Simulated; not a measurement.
System: CuI, space group Cmcm, 4 atoms in the primitive cell, relaxed with r2SCAN+rVV10.

```cif
data_structure
_symmetry_space_group_name_H-M 'Cmcm'
_symmetry_Int_Tables_number 63
_cell_length_a 7.0075
_cell_length_b 7.1863
_cell_length_c 4.3220
_cell_angle_alpha 90.000
_cell_angle_beta 90.000
_cell_angle_gamma 90.000
_cell_volume 217.65
loop_
_atom_site_label
_atom_site_type_symbol
_atom_site_symmetry_multiplicity
_atom_site_Wyckoff_symbol
_atom_site_fract_x
_atom_site_fract_y
_atom_site_fract_z
_atom_site_occupancy
Cu1 Cu 4 c 0.50000 0.08320 0.75000 1
I1 I 4 c 0.50000 0.72205 0.75000 1
```

Method: PBE, built-in PAW set, no spin polarisation, no spin-orbit coupling, 6×6×6 k mesh, 420 eV cutoff.

What does the calculation give for the electronic structure?

There is a gap; over the k points computed it is 0.95 eV (direct to within 0.02 eV). Within the window shown, the tallest peak of the filled states lies 2.1 eV under the valence-band top, at about 13 states per eV and cell.

Spin-orbit coupling is left out, which matters for I. LDA, GGA and most meta-GGA functionals understate gaps. The usual form of CuI is zincblende.

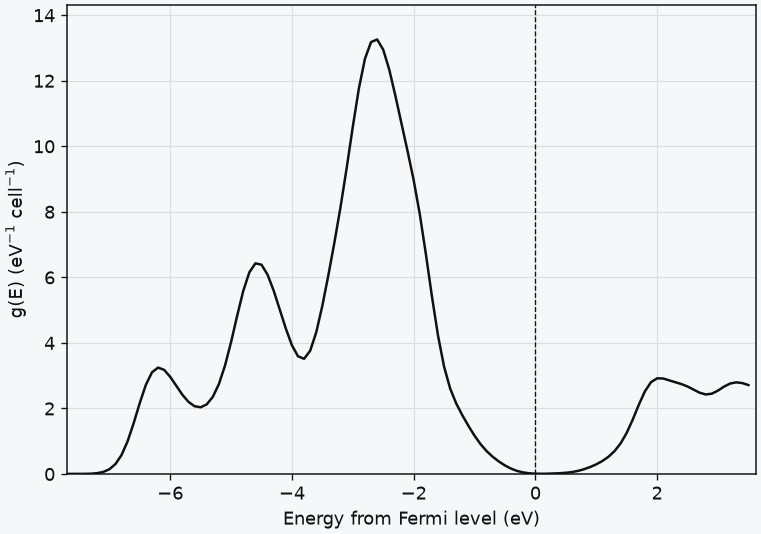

Density of states. Energies are counted from the Fermi level. The DOS curve is built from the levels of the k mesh with Gaussians 0.55 eV wide, which also blur the band edges; ripples of that width can come from the mesh.

Run time: the PBE band structure behind this (4 atoms in its input) took 14 s (wall time) on 2 threads of Arm Neoverse V1. Launch command: `dft run input.yaml --threads 2 --pin off --max-ram 2211MiB --backend cpu --events-out ev --progress --plain --runs-dir out`. The host was shared, so the time is rough. The program was a development build.
